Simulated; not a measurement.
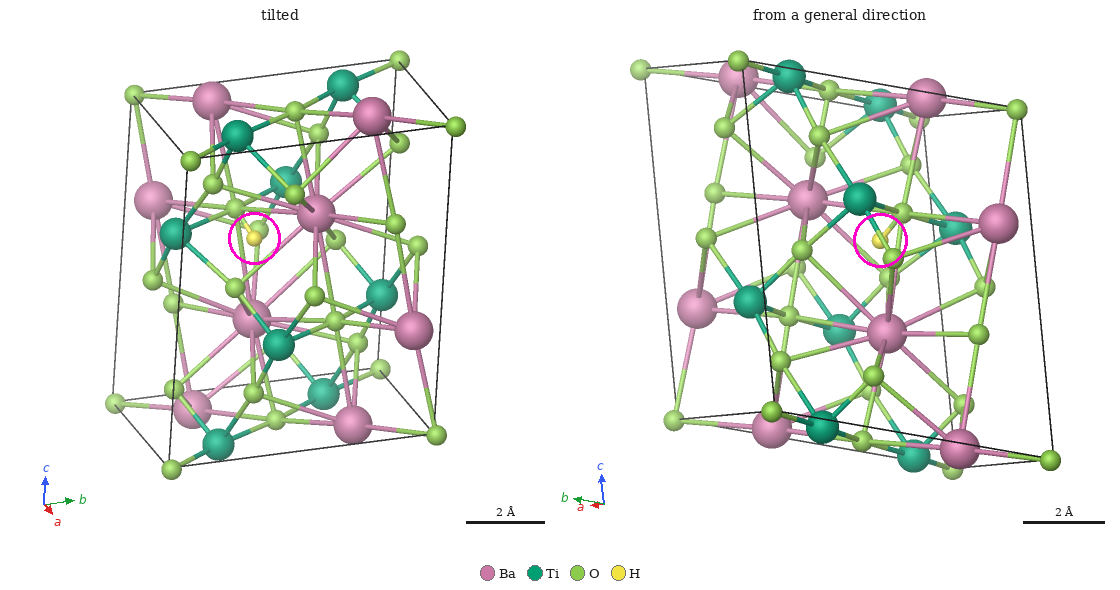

Structure drawing (ball-and-stick), viewed slightly off an axis and from a general direction. The frame is the supercell; atoms at its boundary are shown with their periodic copies. The host is BaTiO3, in a cell of 30 sites, and the cell is neutral. A ring marks the defect's site.

> Identify the point defect.

An interstitial hydrogen atom. It is bonded to one O at about 1.0 Å.

Setup: DFT PBE, scalar-relativistic, plane waves, PAW; an energy cutoff of 420 eV, k-points on a 2×2×2 grid, Gaussian smearing of 0.02 eV, collinear spins.

> Is there a net spin in the supercell?

Yes, a net moment of 0.5 μB per cell in this solution.

The atoms were relaxed in the host's cell with the program, DFT PBE, scalar-relativistic, plane waves, PAW.

Timing: the PBE relaxation behind this (31 atoms in its input) needed 4.4 min on 8 threads of Arm Neoverse V2, with a peak memory of 2.4 GiB. The machine was shared with other jobs. The program was a development build.
